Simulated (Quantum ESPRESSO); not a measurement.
# Single-point calculation of Mo (part 1 of 2)

System: Mo (1 atom in the cell).
Method: Kohn-Sham DFT of a periodic cell, PBEsol, PseudoDojo 0.4.1 SR PBEsol standard, no spin polarisation (Quantum ESPRESSO 7.5).

The structure derives from a Materials Project entry. The volume is scaled by 0.94.

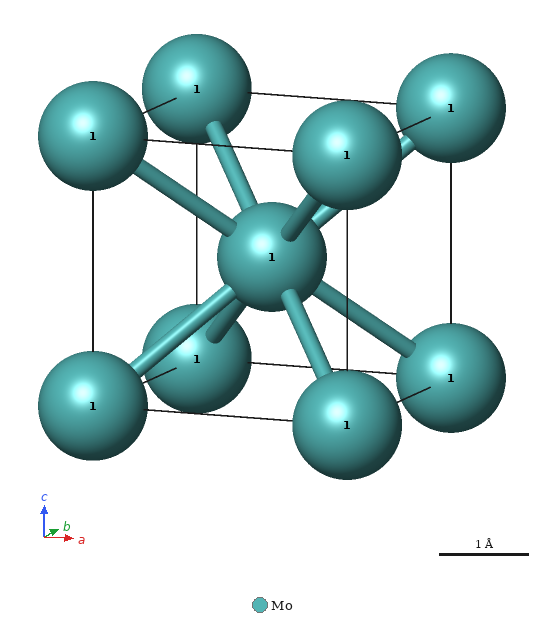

Fig. 1: The structure as given in the input (ball-and-stick view of the cell 2 times as large as that of the calculation, set on its symmetry axes, seen slightly off an axis; atoms are numbered from 1 in the order of the input). An atom can appear more than once, as a periodic image.

Input:
```
&CONTROL
  calculation = 'scf'
  prefix = 'pwscf'
  outdir = './tmp'
  pseudo_dir = './pseudo'
  tprnfor = .true.
  tstress = .true.
  disk_io = 'nowf'
/
&SYSTEM
  ibrav = 0
  nat = 1
  ntyp = 1
  ecutwfc = 80
  nbnd = 13
  occupations = 'smearing'
  smearing = 'fd'
  degauss = 0.00367493
/
&ELECTRONS
  conv_thr = 2d-10
  electron_maxstep = 120
  mixing_beta = 0.5
/
ATOMIC_SPECIES
Mo    95.9500 Mo.upf
CELL_PARAMETERS angstrom
  -1.5514772677    1.5514772677    1.5514772677
   1.5514772677   -1.5514772677    1.5514772677
   1.5514772677    1.5514772677   -1.5514772677
ATOMIC_POSITIONS crystal
Mo     0.0000000000    0.0000000000    0.0000000000
K_POINTS automatic
12 12 12 0 0 0
```

Run on 1 thread of AMD EPYC (Zen 3), 24 GiB of memory available, shared host.

Launch command:
```bash
OMP_NUM_THREADS=1 pw.x -in pw.in > pw.out
```

Log:
```
This program is part of the open-source Quantum ESPRESSO suite
     for quantum simulation of materials; please cite
         "P. Giannozzi et al., J. Phys.:Condens. Matter 21 395502 (2009);
         "P. Giannozzi et al., J. Phys.:Condens. Matter 29 465901 (2017);
         "P. Giannozzi et al., J. Chem. Phys. 152 154105 (2020);
          URL
     in publications or presentations arising from this work. More details at

     Message from routine setup:
     using ibrav=0 with symmetry is DISCOURAGED, use correct ibrav instead

     G-vector sticks info
     --------------------
     sticks:   dense  smooth     PW     G-vecs:    dense   smooth      PW
     Sum         623     623    221                 9861     9861    2123

     Using Slab Decomposition

     bravais-lattice index     =            0
     lattice parameter (alat)  =       5.0781  a.u.
     unit-cell volume          =     100.8075 (a.u.)^3
     number of atoms/cell      =            1
     number of atomic types    =            1
     number of electrons       =        14.00
     number of Kohn-Sham states=           13
     kinetic-energy cutoff     =      80.0000  Ry
     charge density cutoff     =     320.0000  Ry
     scf convergence threshold =      2.0E-10
     mixing beta               =       0.5000
     number of iterations used =            8  plain     mixing
     Exchange-correlation= PBESOL
                           (   1   4  10   8   0   0   0)

     celldm(1)=   5.078143  celldm(2)=   0.000000  celldm(3)=   0.000000
     celldm(4)=   0.000000  celldm(5)=   0.000000  celldm(6)=   0.000000

     crystal axes: (cart. coord. in units of alat)
               a(1) = (  -0.577350   0.577350   0.577350 )
               a(2) = (   0.577350  -0.577350   0.577350 )
               a(3) = (   0.577350   0.577350  -0.577350 )

     reciprocal axes: (cart. coord. in units 2 pi/alat)
               b(1) = ( -0.000000  0.866025  0.866025 )
               b(2) = (  0.866025 -0.000000  0.866025 )
               b(3) = (  0.866025  0.866025  0.000000 )

     PseudoPot. # 1 for Mo read from file:
     Mo.upf
     Pseudo is Norm-conserving + core correction, Zval = 14.0
     Generated using ONCVPSP code by D. R. Hamann
     Using radial grid of 1640 points,  6 beta functions with:
                l(1) =   0
                l(2) =   0
                l(3) =   1
                l(4) =   1
                l(5) =   2
                l(6) =   2

     atomic species   valence    mass     pseudopotential
     Mo               14.00    95.95000     Mo( 1.00)

     48 Sym. Ops., with inversion, found

   Cartesian axes

     site n.     atom                  positions (alat units)
         1        Mo     tau(   1) = (   0.0000000   0.0000000   0.0000000  )

     number of k points=    72  Fermi-Dirac smearing, width (Ry)=  0.0037
                       cart. coord. in units 2pi/alat
        k(    1) = (   0.0000000   0.0000000   0.0000000), wk =   0.0011574
        k(    2) = (   0.0721688   0.0721688   0.0000000), wk =   0.0138889
        k(    3) = (   0.1443376   0.1443376   0.0000000), wk =   0.0138889
        k(    4) = (   0.2165064   0.2165064   0.0000000), wk =   0.0138889
        k(    5) = (   0.2886751   0.2886751   0.0000000), wk =   0.0138889
        k(    6) = (   0.3608439   0.3608439   0.0000000), wk =   0.0138889
        k(    7) = (  -0.4330127  -0.4330127   0.0000000), wk =   0.0069444
        k(    8) = (   0.1443376   0.0721688   0.0721688), wk =   0.0277778
        k(    9) = (   0.2165064   0.1443376   0.0721688), wk =   0.0555556
        k(   10) = (   0.2886751   0.2165064   0.0721688), wk =   0.0555556
        k(   11) = (   0.3608439   0.2886751   0.0721688), wk =   0.0555556
        k(   12) = (   0.4330127   0.3608439   0.0721688), wk =   0.0555556
        k(   13) = (   0.2886751   0.1443376   0.1443376), wk =   0.0277778
        k(   14) = (   0.3608439   0.2165064   0.1443376), wk =   0.0555556
        k(   15) = (   0.4330127   0.2886751   0.1443376), wk =   0.0555556
        k(   16) = (   0.5051815   0.3608439   0.1443376), wk =   0.0277778
        k(   17) = (   0.4330127   0.2165064   0.2165064), wk =   0.0277778
        k(   18) = (   0.5051815   0.2886751   0.2165064), wk =   0.0555556
        k(   19) = (   0.5773503   0.2886751   0.2886751), wk =   0.0092593
        k(   20) = (   0.1443376   0.1443376   0.1443376), wk =   0.0092593
        k(   21) = (   0.2165064   0.2165064   0.1443376), wk =   0.0277778
        k(   22) = (   0.2886751   0.2886751   0.1443376), wk =   0.0277778
        k(   23) = (   0.3608439   0.3608439   0.1443376), wk =   0.0277778
        k(   24) = (   0.4330127   0.4330127   0.1443376), wk =   0.0138889
        k(   25) = (  -0.0000000  -0.0000000   0.1443376), wk =   0.0069444
        k(   26) = (   0.2886751   0.2165064   0.2165064), wk =   0.0277778
        k(   27) = (   0.3608439   0.2886751   0.2165064), wk =   0.0555556
        k(   28) = (   0.4330127   0.3608439   0.2165064), wk =   0.0555556
        k(   29) = (   0.0000000  -0.0721688   0.2165064), wk =   0.0277778
        k(   30) = (   0.4330127   0.2886751   0.2886751), wk =   0.0277778
        k(   31) = (   0.5051815   0.3608439   0.2886751), wk =   0.0277778
        k(   32) = (   0.0000000  -0.1443376   0.2886751), wk =   0.0277778
        k(   33) = (   0.0721688  -0.0721688   0.2886751), wk =   0.0277778
        k(   34) = (  -0.0000000  -0.2165064   0.3608439), wk =   0.0277778
        k(   35) = (   0.0721688  -0.1443376   0.3608439), wk =   0.0555556
        k(   36) = (   0.0000000  -0.2886751   0.4330127), wk =   0.0277778
        k(   37) = (   0.0721688  -0.2165064   0.4330127), wk =   0.0555556
        k(   38) = (   0.1443376  -0.1443376   0.4330127), wk =   0.0277778
        k(   39) = (  -0.8660254  -0.3608439  -0.3608439), wk =   0.0138889
        k(   40) = (  -0.7938566  -0.2886751  -0.3608439), wk =   0.0555556
        k(   41) = (  -0.7216878  -0.2165064  -0.3608439), wk =   0.0555556
        k(   42) = (  -0.7216878  -0.2886751  -0.2886751), wk =   0.0277778
        k(   43) = (  -0.6495191  -0.2165064  -0.2886751), wk =   0.0277778
        k(   44) = (   0.2886751   0.2886751   0.2886751), wk =   0.0092593
        k(   45) = (   0.3608439   0.3608439   0.2886751), wk =   0.0277778
        k(   46) = (   0.4330127   0.4330127   0.2886751), wk =   0.0138889
        k(   47) = (   0.0000000   0.0000000   0.2886751), wk =   0.0069444
        k(   48) = (   0.4330127   0.3608439   0.3608439), wk =   0.0277778
        k(   49) = (   0.0000000  -0.0721688   0.3608439), wk =   0.0277778
        k(   50) = (  -0.0000000  -0.1443376   0.4330127), wk =   0.0277778
        k(   51) = (   0.0721688  -0.0721688   0.4330127), wk =   0.0277778
        k(   52) = (   0.0000000  -0.2165064   0.5051815), wk =   0.0277778
        k(   53) = (   0.0721688  -0.1443376   0.5051815), wk =   0.0555556
        k(   54) = (  -0.8660254  -0.2886751  -0.2886751), wk =   0.0138889
        k(   55) = (  -0.7938566  -0.2165064  -0.2886751), wk =   0.0555556
        k(   56) = (  -0.7216878  -0.1443376  -0.2886751), wk =   0.0277778
        k(   57) = (  -0.7216878  -0.2165064  -0.2165064), wk =   0.0277778
        k(   58) = (   0.4330127   0.4330127   0.4330127), wk =   0.0023148
        k(   59) = (   0.0000000   0.0000000   0.4330127), wk =   0.0069444
        k(   60) = (  -0.0000000  -0.0721688   0.5051815), wk =   0.0277778
        k(   61) = (   0.0000000  -0.1443376   0.5773503), wk =   0.0277778
        k(   62) = (   0.0721688  -0.0721688   0.5773503), wk =   0.0277778
        k(   63) = (  -0.8660254  -0.2165064  -0.2165064), wk =   0.0138889
        k(   64) = (  -0.7938566  -0.1443376  -0.2165064), wk =   0.0555556
        k(   65) = (  -0.7216878  -0.1443376  -0.1443376), wk =   0.0092593
        k(   66) = (  -0.0000000  -0.0000000   0.5773503), wk =   0.0069444
        k(   67) = (   0.0000000  -0.0721688   0.6495191), wk =   0.0277778
        k(   68) = (  -0.8660254  -0.1443376  -0.1443376), wk =   0.0138889
        k(   69) = (  -0.7938566  -0.0721688  -0.1443376), wk =   0.0277778
        k(   70) = (   0.0000000   0.0000000   0.7216878), wk =   0.0069444
        k(   71) = (  -0.8660254  -0.0721688  -0.0721688), wk =   0.0138889
        k(   72) = (  -0.8660254  -0.8660254  -0.8660254), wk =   0.0011574

     Dense  grid:     9861 G-vectors     FFT dimensions: (  30,  30,  30)

     Initial potential from superposition of free atoms

     starting charge      13.9987, renormalised to      14.0000
     Starting wfcs are   10 randomized atomic wfcs +    3 random wfcs

     Self-consistent Calculation

     iteration #  1     ecut=    80.00 Ry     beta= 0.50
     Davidson diagonalization with overlap
     ethr =  1.00E-02,  avg # of iterations =  3.8

     Threshold (ethr) on eigenvalues was too large:
     Diagonalizing with lowered threshold

     Davidson diagonalization with overlap
     ethr =  8.37E-04,  avg # of iterations =  1.1

     total energy              =    -140.53611820 Ry
     estimated scf accuracy    <       0.11883002 Ry

     iteration #  2     ecut=    80.00 Ry     beta= 0.50
     Davidson diagonalization with overlap
     ethr =  8.49E-04,  avg # of iterations =  2.0

     total energy              =    -140.55225085 Ry
     estimated scf accuracy    <       0.00420618 Ry

     iteration #  3     ecut=    80.00 Ry     beta= 0.50
     Davidson diagonalization with overlap
     ethr =  3.00E-05,  avg # of iterations =  2.2

     total energy              =    -140.55240475 Ry
     estimated scf accuracy    <       0.00060235 Ry

     iteration #  4     ecut=    80.00 Ry     beta= 0.50
     Davidson diagonalization with overlap
     ethr =  4.30E-06,  avg # of iterations =  1.5

     total energy              =    -140.55242497 Ry
     estimated scf accuracy    <       0.00000373 Ry

     iteration #  5     ecut=    80.00 Ry     beta= 0.50
     Davidson diagonalization with overlap
     ethr =  2.66E-08,  avg # of iterations =  2.1

     total energy              =    -140.55242653 Ry
     estimated scf accuracy    <       0.00000016 Ry

     iteration #  6     ecut=    80.00 Ry     beta= 0.50
     Davidson diagonalization with overlap
     ethr =  1.13E-09,  avg # of iterations =  1.9

     total energy              =    -140.55242655 Ry
     estimated scf accuracy    <          2.9E-09 Ry

     iteration #  7     ecut=    80.00 Ry     beta= 0.50
     Davidson diagonalization with overlap
     ethr =  2.10E-11,  avg # of iterations =  2.1

     End of self-consistent calculation

          k = 0.0000 0.0000 0.0000 (  1205 PWs)   bands (ev):

   -38.8352 -12.0030 -12.0030 -12.0030  14.9651  20.9306  20.9306  20.9306
    24.1104  24.1104  37.3655  37.3655  37.3655

          k = 0.0722 0.0722 0.0000 (  1215 PWs)   bands (ev):

   -38.8143 -12.1201 -12.0388 -12.0040  15.2852  20.7470  20.8956  21.2379
    23.8511  24.1158  37.6029  37.9057  38.0072

          k = 0.1443 0.1443 0.0000 (  1212 PWs)   bands (ev):

   -38.7570 -12.4332 -12.1354 -12.0068  16.1194  20.2823  20.7370  22.1311
    23.4978  24.1583  37.9613  39.2008  39.4274

          k = 0.2165 0.2165 0.0000 (  1228 PWs)   bands (ev):

   -38.6777 -12.8459 -12.2649 -12.0108  16.9707  19.7166  20.7493  23.5165
    23.5604  24.2847  37.4525  39.1015  41.7036

          k = 0.2887 0.2887 0.0000 (  1236 PWs)   bands (ev):

   -38.5973 -13.2434 -12.3916 -12.0149  17.1297  19.2117  21.7132  23.9275
    24.5022  25.2009  36.1137  37.3944  44.1042

          k = 0.3608 0.3608 0.0000 (  1214 PWs)   bands (ev):

   -38.5378 -13.5259 -12.4827 -12.0179  16.8854  18.8726  23.2022  24.2667
    24.7345  26.7796  34.9429  35.5401  41.4028

          k =-0.4330-0.4330 0.0000 (  1232 PWs)   bands (ev):

   -38.5158 -13.6276 -12.5157 -12.0191  16.7583  18.7540  24.1671  24.1754
    24.8393  27.4900  34.4946  34.7112  40.3106

          k = 0.1443 0.0722 0.0722 (  1217 PWs)   bands (ev):

   -38.7752 -12.3352 -12.0785 -12.0324  15.8728  20.5179  20.6405  21.9024
    23.4787  24.2082  38.0506  38.7600  38.9416

          k = 0.2165 0.1443 0.0722 (  1216 PWs)   bands (ev):

   -38.7069 -12.6833 -12.1953 -12.0468  16.8017  20.0182  20.3893  23.1148
    23.2856  24.3931  38.2373  39.3026  40.2798

          k = 0.2887 0.2165 0.0722 (  1217 PWs)   bands (ev):

   -38.6269 -13.0668 -12.3423 -12.0539  17.3784  19.4802  20.7147  23.4879
    24.5841  24.8155  37.0459  38.3676  42.3093

          k = 0.3608 0.2887 0.0722 (  1220 PWs)   bands (ev):

   -38.5568 -13.3877 -12.4691 -12.0591  17.2428  19.0729  21.8988  23.9401
    24.8528  26.5736  35.6553  36.4724  41.7501

          k = 0.4330 0.3608 0.0722 (  1219 PWs)   bands (ev):

   -38.5159 -13.5689 -12.5416 -12.0620  17.0133  18.8566  22.9682  24.1046
    25.2583  27.8828  34.6554  35.0920  40.1357

          k = 0.2887 0.1443 0.1443 (  1218 PWs)   bands (ev):

   -38.6378 -12.9808 -12.3122 -12.1032  17.6327  19.7324  19.9990  23.1885
    24.6059  24.8865  37.8963  38.7241  41.0746

          k = 0.3608 0.2165 0.1443 (  1221 PWs)   bands (ev):

   -38.5679 -13.2466 -12.4827 -12.1297  17.9013  19.3136  20.5309  23.4792
    24.9103  26.7793  36.3550  37.7481  41.1569

          k = 0.4330 0.2887 0.1443 (  1215 PWs)   bands (ev):
```

The PBEsol single point behind this took 10 s of wall time on one thread of AMD EPYC 7B13 (Zen 3). The machine was shared with other jobs.
